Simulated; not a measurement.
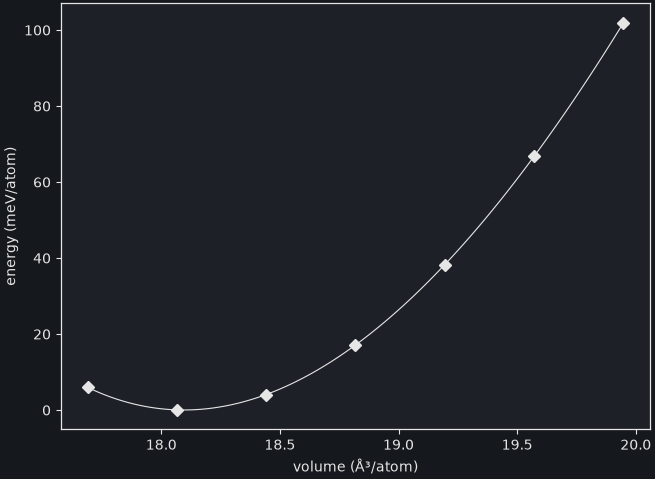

The picture above shows the energy against volume.

Method: all-electron LAPW DFT, no spin polarisation; energies at scaled volumes of the given cell, shape and fractions fixed, counted from the fit's minimum, third-order Birch-Murnaghan fit. Level: PBEsol.

Question: For which of these solids was it computed?
A. Na, P6_3/mmc (No. 194)
B. Ta, P6_3/mmc (No. 194)
C. PtSe₂, P-3m1 (No. 164)

Answer: B, Ta: energy from 0 meV/atom to 102 meV/atom, V0 18.09 Å³/atom, B0 202 GPa. The others give: Na, energy from 0.01 meV/atom to 5.08 meV/atom, V0 36.47 Å³/atom, B0 7.7 GPa; PtSe₂, energy from 0.11 meV/atom to 53.50 meV/atom, V0 20.59 Å³/atom, B0 127 GPa.

For Na, limits of the calculation: the atomic fractions, and in a volume scan the shape, are frozen while scaling, which makes layered, chain and framework solids too stiff.

For PtSe₂, limits of the calculation: spin-orbit coupling left out, heavy elements; the atomic fractions, and in a volume scan the shape, are frozen while scaling, which makes layered, chain and framework solids too stiff.

For Ta, limits of the calculation: the atomic fractions, and in a volume scan the shape, are frozen while scaling, which makes layered, chain and framework solids too stiff.

Time and hardware: 3 timed runs behind this (PBEsol equation of state; inputs of 2 to 4 atoms) took 13 s to 11 min of wall time each, on 1 to 2 threads of Arm Neoverse V1 or Intel Xeon at 2.5 GHz (Skylake/Cascade Lake). The hosts were shared with other jobs. The program was a development build.
